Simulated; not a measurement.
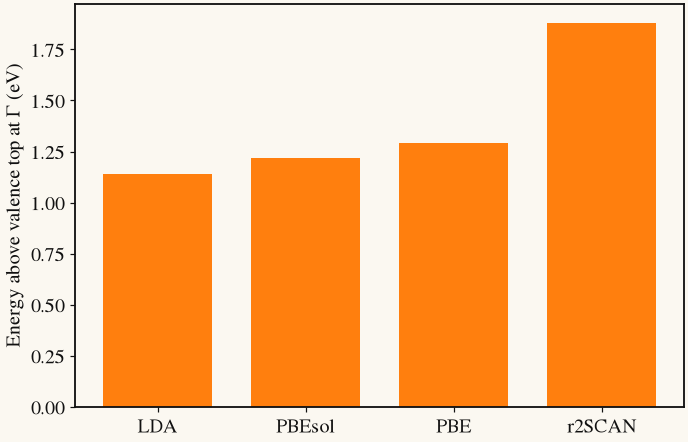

Lowest conduction level at Γ, counted from the valence-band top at Γ, by several methods on one cell of antifluorite-type Mg₂Ge, space group Fm-3m, 3 atoms in the primitive cell, volume scaled by a factor 0.96; cubic a = 6.292 Å. All runs are without spin-orbit coupling and carry no moments. The smallest gap lies off these points.

Q: How do the methods rank at Γ?

A: From low to high: LDA 1.14, PBEsol 1.22, PBE 1.29, r2SCAN 1.88 eV.

```csv
method,program,Γ (eV)
LDA,unnamed code,1.14
PBEsol,unnamed code,1.22
PBE,unnamed code,1.29
r2SCAN,unnamed code,1.88
```

Settings. LDA: built-in PAW, 7×7×7 k mesh, 420 eV cutoff, Fermi-Dirac smearing of 0.05 eV. PBEsol: built-in PAW, 7×7×7 k mesh, 420 eV cutoff, Fermi-Dirac smearing of 0.05 eV. PBE: built-in PAW, 7×7×7 k mesh, 420 eV cutoff, Fermi-Dirac smearing of 0.05 eV. r2SCAN: built-in PAW, 7×7×7 k mesh, 500 eV cutoff, Fermi-Dirac smearing of 0.05 eV.

Spin-orbit coupling is left out, which matters for Ge. LDA, GGA and most meta-GGA functionals understate gaps. LDA, PBEsol and r2SCAN: the PAW data sets were made with another functional. Over all k points computed the smallest gap is 0.24 eV in LDA, 0.19 eV in PBEsol, 0.25 eV in PBE and 0.55 eV in r2SCAN, from the valence top at Γ to the conduction bottom at (0, 0.429, 0.429) in reduced coordinates, and a mesh with an odd division can miss a smaller one.

Wall time of the runs with 3 atoms in the input: PBE single point, 1.1 s on one thread; PBEsol single point, 1.6 s on 2 threads; LDA single point, 2 s on 2 threads; r2SCAN single point, 4.3 s on 2 threads. They ran on Arm Neoverse N1 or Intel Xeon at 2.3 GHz. Each time covers all that its run computed. The hosts were shared, and the program was a development build.
